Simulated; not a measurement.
Read the following structure.

```
CELL_PARAMETERS angstrom
-3.56023 0.00000 0.00000
-1.78012 -3.08325 0.00000
0.00000 0.00000 17.52406
ATOMIC_POSITIONS crystal
Te 0.33333 0.33333 0.39786
Te 0.33333 0.33333 0.60214
Mo 0.00000 0.00000 0.50000
```

Question: Say what kind of structure these coordinates give.

Answer: Chemical formula Te2Mo. The cell holds 3 atoms (2 Te, 1 Mo), Z = 1. The polyhedra are MoTe6 trigonal prisms; they share edges. Te is linked to three Mo in a trigonal pyramidal arrangement at 2.73 Å. Mo is linked to six Te in a trigonal prismatic arrangement at 2.73 Å. The contacts within bonding distance build Te2Mo layers parallel to (001).

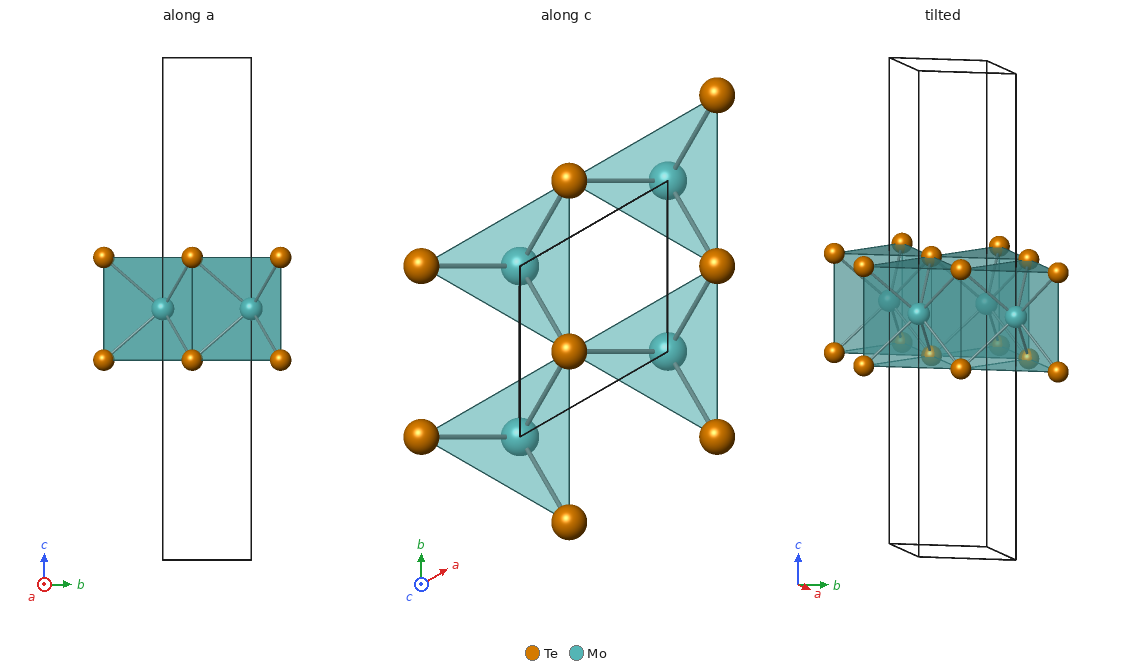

An orthographic polyhedral view of the structure, along the a axis, along the c axis and slightly off an axis. One simulation cell is outlined, and atoms on its boundary appear in each equivalent place. Some neighbours outside the box are added. Colours: tellurium orange, molybdenum teal.

The structure was taken from a structure listed in the Materials Project. Earlier steps of the study, as a rule a relaxation of our own, may have changed the cell and positions, so they can lie some per cent off the listed ones. It was run through an electronic-structure code as a DFT input.

Run time: the LDA single point behind this (3 atoms in its input) took 10 s of wall time on 2 threads of Intel Xeon at 2.5 GHz (Skylake/Cascade Lake), with a peak memory of 0.45 GiB. Command: `dft run input.yaml --threads 2 --pin off --max-ram 5120MiB --backend cpu --events-out ev --progress --plain --runs-dir out`. The host was shared, and the program was a development build.
